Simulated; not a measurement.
## ZrO$_{2}$: 7 runs along one coordinate

System: ZrO$_{2}$ (Aea2, 6 atoms in the cell).
Method: DFT PBE, scalar-relativistic, plane waves, PAW, no spin polarisation.

The 7 runs differ only in the geometry, by a shift of atoms along one path in a fixed cell. The shift s is measured from run 4: Zr2 moves along the Cartesian direction (0.71, 0.71, 0.00), and Zr1 with it in fixed proportion. The structure derives from an entry of the Crystallography Open Database.

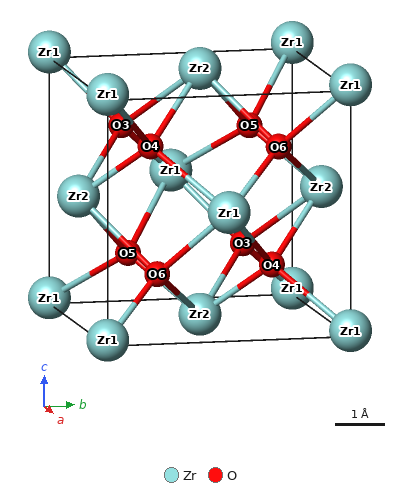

Figure 1. The structure of run 4 (ball-and-stick view of the cell 2 times as large as that of the calculation, set on its symmetry axes, seen slightly off an axis; atoms are numbered from 1 in the order of the input).

## Input of run 4
```yaml
crystal:
  lattice:
    - [3.6210708618, 0.0, 0.0]
    - [0.0, 3.6210708618, 0.0]
    - [0.0, 0.0, 5.2824585185]
  atoms:
    - { symbol: Zr, position: [0.0244094499, 0.0244094499, 0.0] }
    - { symbol: Zr, position: [0.5244094499, 0.5244094499, 0.5] }
    - { symbol: O, position: [0.0, 0.5, 0.1927881265] }
    - { symbol: O, position: [0.0, 0.5, 0.6927881265] }
    - { symbol: O, position: [0.5, 0.0, 0.3072118735] }
    - { symbol: O, position: [0.5, 0.0, 0.8072118735] }
basis:
  ecutwfc: 420
kpoints:
  mp_grid: { grid: [6, 6, 4] }
hamiltonian:
  xc: pbe
scf:
  occupations: { method: gaussian, width: 0.05 }
output:
  forces: true
  stress: true
  eigenvalues: true
```

Command:
```bash
dft run input.yaml --threads 1 --pin off --max-ram 2560MiB --backend cpu --events-out ev --progress --plain --runs-dir out
```

Run 6 differs from it as follows:
```diff
-    - { symbol: Zr, position: [0.0244094499, 0.0244094499, 0.0] }
-    - { symbol: Zr, position: [0.5244094499, 0.5244094499, 0.5] }
+    - { symbol: Zr, position: [0.0610236247, 0.0610236247, 0.0] }
+    - { symbol: Zr, position: [0.5610236247, 0.5610236247, 0.5] }
```

## Results, with one run withheld

| run | shift s of Zr2 (Å) | free energy per atom, from the lowest run given (meV) | pressure (GPa) | gap on the mesh (eV) | force along the path (eV/Å) |
| --- | --- | --- | --- | --- | --- |
| 1 | −0.6250 | 434.18 | 27.27 | 3.84 | 12.521 |
| 2 | −0.3750 | 83.81 | 7.00 | 4.42 | 4.707 |
| 3 | −0.0625 | 0.00 | 0.45 | 4.12 | −0.957 |
| 4 | 0.0000 | 15.35 | 1.76 | 4.29 | −2.014 |
| 5 | 0.0625 | 42.58 | 3.95 | 4.49 | −3.249 |
| 6 | 0.1875 | ? | ? | ? | ? |
| 7 | 0.2500 | 217.85 | 15.59 | 4.09 | −8.303 |

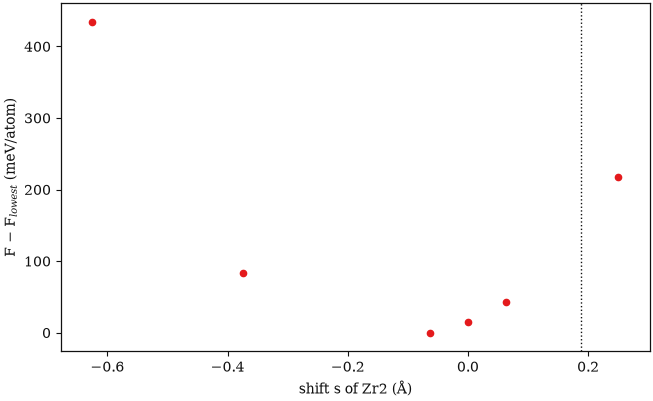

Figure 2. Free energy per atom of the runs given; the dotted line marks run 6.

What should run 6 give?

A cubic polynomial in the coordinate, fitted to the 6 runs given, misses them by at most 6.36 meV per atom. With x = s + 0.1250, it reads F = −15.368 + 40.245 x + 1685 x² − 383.18 x³ (meV per atom). At run 6 it gives 150.07 meV per atom, and the run itself gives 141.45. The slope of the fit gives a force −dF/ds of −5.887 eV/Å along the path (summed over the atoms that move), and the printed forces give −6.399 eV/Å. The fit has its minimum at s = −0.1369 Å. So low a polynomial doesn't follow these energies more closely. The gap on the mesh lies between 3.84 eV (run 1) and 4.49 eV (run 5); run 6 has 4.24 eV. These are gaps of this functional on this mesh, which can miss the band edges; they aren't the measured gap.

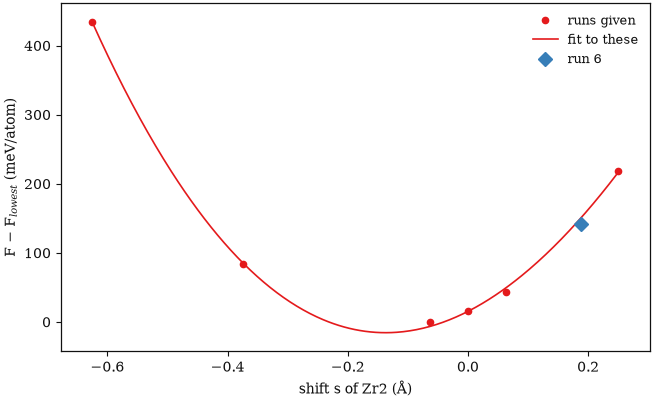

Figure 3. The fit and the withheld run.

## Output, shortened to warnings, some set-up lines, iterations and results (run 6)
```
Basis set: ecut = 420 eV, 1345 PW (Γ), exchange–correlation on 50×50×72 points (8 copies of the dense FFT grid, shifted against one another)
Symmetry: 4 space group operations
k-points: 39 of 144 (time reversal used)
Initial density: superposition of atomic densities (neutral atoms: chi_scale 0, normalization atom), corrected by the library's trained network
[...]
SCF iter   1: F=—  HF=-10646.967827 eV  |F-HF|=—  |Δ(HF+E_count)|=         —  Δρ=3.31e-3  dr2=2.10e-3  ethr=1.77e-3  ⟨swp⟩=4.9  Hψ=4877  notcnv=0
SCF iter   2: F=—  HF=-10646.968411 eV  |F-HF|=—  |Δ(HF+E_count)|=   5.85e-4  Δρ=1.77e-3  dr2=6.54e-4  ethr=4.38e-6  ⟨swp⟩=2.7  Hψ=2117  notcnv=0
SCF iter   3: F=—  HF=-10646.968979 eV  |F-HF|=—  |Δ(HF+E_count)|=   5.68e-4  Δρ=1.50e-4  dr2=1.11e-5  ethr=1.36e-6  ⟨swp⟩=2.8  Hψ=2140  notcnv=0
SCF iter   4: F=—  HF=-10646.968880 eV  |F-HF|=—  |Δ(HF+E_count)|=   9.94e-5  Δρ=3.84e-5  dr2=1.17e-6  ethr=2.31e-8  ⟨swp⟩=2.0  Hψ=1635  notcnv=0
SCF iter   5: F=—  HF=-10646.968881 eV  |F-HF|=—  |Δ(HF+E_count)|=   1.48e-6  Δρ=2.92e-5  dr2=4.11e-7  ethr=2.44e-9  ⟨swp⟩=2.0  Hψ=1718  notcnv=0
SCF iter   6: F=-10646.968881 eV  HF=-10646.968881 eV  |F-HF|=2.94e-8  |Δ(HF+E_count)|=   1.91e-8  Δρ=1.26e-5  dr2=9.82e-8  ethr=2.08e-10  ⟨swp⟩=5.9  Hψ=4948  notcnv=0
SCF 1 converged in 6 iterations: F = -10646.968881 eV  dr2 = 9.82e-8
SCF converged after 6 iterations
Free energy (F): -10646.968881 eV
Harris-Foulkes:  -10646.968881 eV  (|F-HF|=2.94e-8)
Internal energy: -10646.968881 eV  (E = F + TS)
E sigma→0 (E₀):  -10646.968881 eV
Fermi energy:    12.797131 eV
--- Per-component energies (eV) ---
  E_band       = -163.474879
  E_kinetic    = 1379.775517
  E_local      = -2447.051783  (includes V_loc(G=0)·N_el)
  E_nonlocal   = 344.296539
  E_hartree    = 813.314045
  E_xc         = -624.266028
  E_vxc        = -766.053187  (∫ρ·V_xc dr)
  E_paw        = -6538.712548  (= ΣΔE_a)
  E_vpaw       = -301.072145  (= ΣTr[D̂ρ^β])
  E_aug_tail   = 0.010041  (compensation charges beyond the density's cutoff)
  E_ewald      = -3574.334663
  E_smearing   = -0.000000  (= −TS)
  E_closure    = -0.000000  (closes the sum)
  Σ components = -10646.968881   (vs F -10646.968881, Δ=0.00e0)
--- Forces (eV/Å), atoms counted from 1 ---
  atom   1  Zr    -2.26221203    -2.26221203    -0.00000000
  atom   2  Zr    -2.26221203    -2.26221203     0.00000000
  atom   3  O     -0.05939642     2.32164701     0.69455216
  atom   4  O      2.32164701    -0.05939642     0.69455216
  atom   5  O     -0.05939642     2.32164701    -0.69455216
  atom   6  O      2.32164701    -0.05939642    -0.69455216
  max |Σ_I F_I| component: 7.71e-5 eV/Å
--- Stress (GPa, compression-positive) ---
       11.570193      -2.020189       0.000000
       -2.020189      11.570193       0.000000
        0.000000       0.000000       9.532361
  P = ⅓ Tr σ = 10.8909 GPa (108.909 kbar)
```

Cost: 7 timed runs behind this (PBE single point; inputs of 6 atoms) took 6.3 to 6.7 s of wall time each (median 6.5 s), on one thread of Arm Neoverse V1. The hosts were shared with other jobs. The program was a development build.
